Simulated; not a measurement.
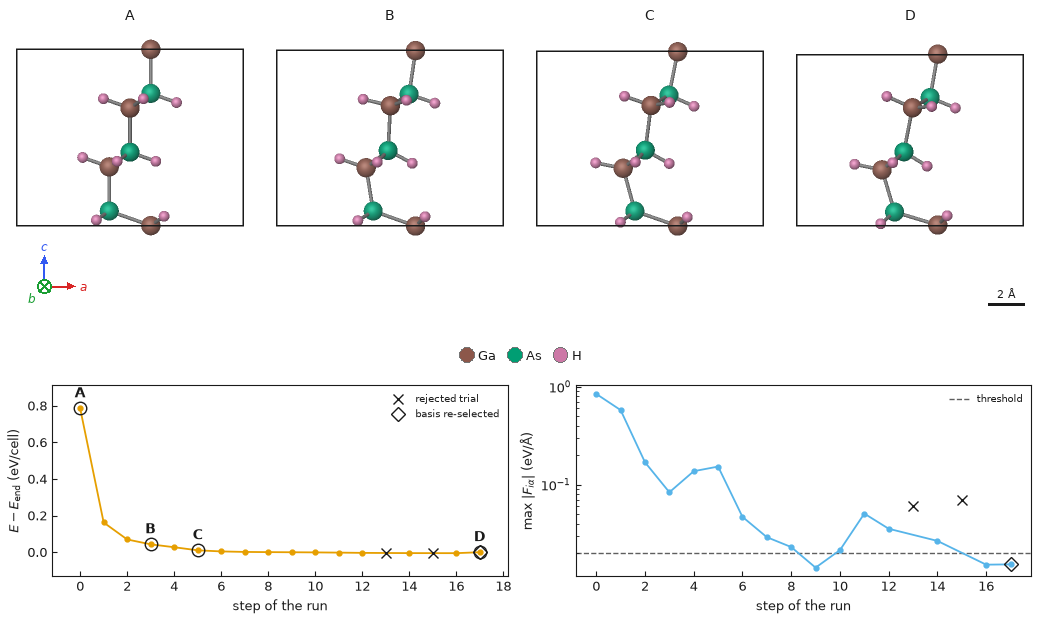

Frames of a relaxation of a wire of composition Ga₂As₂H₇, marked on the history of the run. Style: ball-and-stick. Shown: the cell of the calculation, with the vacuum cut short, along the b axis.

Case: wire along [1 1 1], 8 atoms a period, capped with H.

These are results of DFT PBEsol, scalar-relativistic, plane waves, PAW, not measurements.

Input
```yaml
crystal:
  lattice:
    - [14.2, 0.0, 0.0]
    - [0.0, 15.9, 0.0]
    - [0.0, 0.0, 9.8004198475]
  atoms:
    - { symbol: Ga, position: [0.5829972381, 0.5, 0.0] }
    - { symbol: As, position: [0.5016598751, 0.3741822438, 0.4166666667] }
    - { symbol: Ga, position: [0.420322512, 0.5, 0.3333333333] }
    - { symbol: As, position: [0.5016598751, 0.6258177562, 0.4166666667] }
    - { symbol: Ga, position: [0.5016598751, 0.6258177562, 0.6666666667] }
    - { symbol: As, position: [0.420322512, 0.5, 0.0833333333] }
    - { symbol: Ga, position: [0.5016598751, 0.3741822438, 0.6666666667] }
    - { symbol: As, position: [0.5829972381, 0.5, 0.75] }
    - { symbol: H, position: [0.6351173154, 0.5806226184, 0.0533990728] }
    - { symbol: H, position: [0.6351173154, 0.4193773816, 0.0533990728] }
    - { symbol: H, position: [0.4511996728, 0.2961272247, 0.3649682012] }
    - { symbol: H, position: [0.6025802795, 0.3741822438, 0.3649682012] }
    - { symbol: H, position: [0.3160823574, 0.5, 0.3867324062] }
    - { symbol: H, position: [0.4511996728, 0.7038727753, 0.3649682012] }
    - { symbol: H, position: [0.6025802795, 0.6258177562, 0.3649682012] }
    - { symbol: H, position: [0.3974197205, 0.6258177562, 0.7200657395] }
    - { symbol: H, position: [0.5537799524, 0.7064403746, 0.7200657395] }
    - { symbol: H, position: [0.3698623098, 0.4219449809, 0.0316348679] }
    - { symbol: H, position: [0.3698623098, 0.5780550191, 0.0316348679] }
    - { symbol: H, position: [0.3974197205, 0.3741822438, 0.7200657395] }
    - { symbol: H, position: [0.5537799524, 0.2935596254, 0.7200657395] }
    - { symbol: H, position: [0.6839176426, 0.5, 0.6983015346] }
basis:
  ecutwfc: 420
kpoints:
  mp_grid: { grid: [1, 1, 4] }
hamiltonian:
  xc: pbesol
scf:
  occupations: { method: gaussian, width: 0.05 }
output:
  forces: true
  stress: true
  eigenvalues: true
  populations: true
  write_density: true
  write_potential: true
  elf: true
  volumetric_format: npy
relax:
  adjacent_minimum: "off"
  f_tol: 0.02
  max_steps: 45
  cell: { fix: [a, b, alpha, beta, gamma], stress_tol: 0.03 }
```

Launched with:
```bash
dft run input.yaml --threads 4 --pin off --max-ram 11264MiB --backend cpu --events-out ev --progress --plain --runs-dir out
```

> What happens along the run?

The energy falls by 0.785 eV per cell of the calculation in 14 accepted moves (17 points after the start). The largest force component goes from 0.84 to 0.015 eV/Å. The line search rejected the trial steps at points 13, 15 of the run, counted from 0. At 1 point the geometry stayed and the basis and grid were re-selected for the new cell (energy shift of 5.2 meV per cell of the calculation at most each time). The largest moves relative to the centre of the atoms, 0.51 Å, are those of H12, H13, H15, H17 and H21. By element the largest moves are H 0.51 Å, Ga 0.41 Å, As 0.39 Å. Along the periodic axis the drawn cell goes c 9.800 → 9.500 Å (−3.1 %). Some distances before and after: As2–Ga7 2.450 → 2.512 Å, Ga3–H13 1.570 → 1.551 Å, Ga1–H10 1.570 → 1.558 Å, Ga3–As6 2.450 → 2.443 Å. Bond angles that change, for instance: Ga3–As4–Ga5 109.5° → 125.6°, H16–Ga5–H17 109.5° → 124.9°, Ga5–As8–Ga7 109.5° → 124.8°. Energy changes below include the shifts from bases selected anew. From step 0 to 3: Ga1 moves most (0.27 Å), energy −0.742 eV per cell of the calculation. From step 3 to 5: H atoms move most (0.30 Å), energy −32.6 meV per cell of the calculation. From step 5 to 17: H atoms move most (0.19 Å), energy −10.3 meV per cell of the calculation.

| step | E − E(0), meV/atom | largest force component, eV/Å | note |
| --- | --- | --- | --- |
| 0 | 0.00 | 0.8447 |  |
| 1 | -28.32 | 0.5775 |  |
| 2 | -32.54 | 0.1694 |  |
| 3 | -33.75 | 0.0838 |  |
| 4 | -34.46 | 0.1375 |  |
| 5 | -35.23 | 0.1532 |  |
| 6 | -35.50 | 0.0470 |  |
| 7 | -35.63 | 0.0292 |  |
| 8 | -35.68 | 0.0231 |  |
| 9 | -35.71 | 0.0143 |  |
| 10 | -35.75 | 0.0215 |  |
| 11 | -35.80 | 0.0508 |  |
| 12 | -35.87 | 0.0356 |  |
| 13 | -35.79 | 0.0608 | rejected |
| 14 | -35.92 | 0.0267 |  |
| 15 | -35.87 | 0.0692 | rejected |
| 16 | -35.94 | 0.0153 |  |
| 17 | -35.70 | 0.0154 | same geometry, new basis |

Timing: the PBEsol cell relaxation behind this (22 atoms in its input) took 5.8 min (wall time) on 4 threads of Arm Neoverse V1, with a peak memory of 2.6 GiB. The host was shared, so the time is rough. The program was a development build.
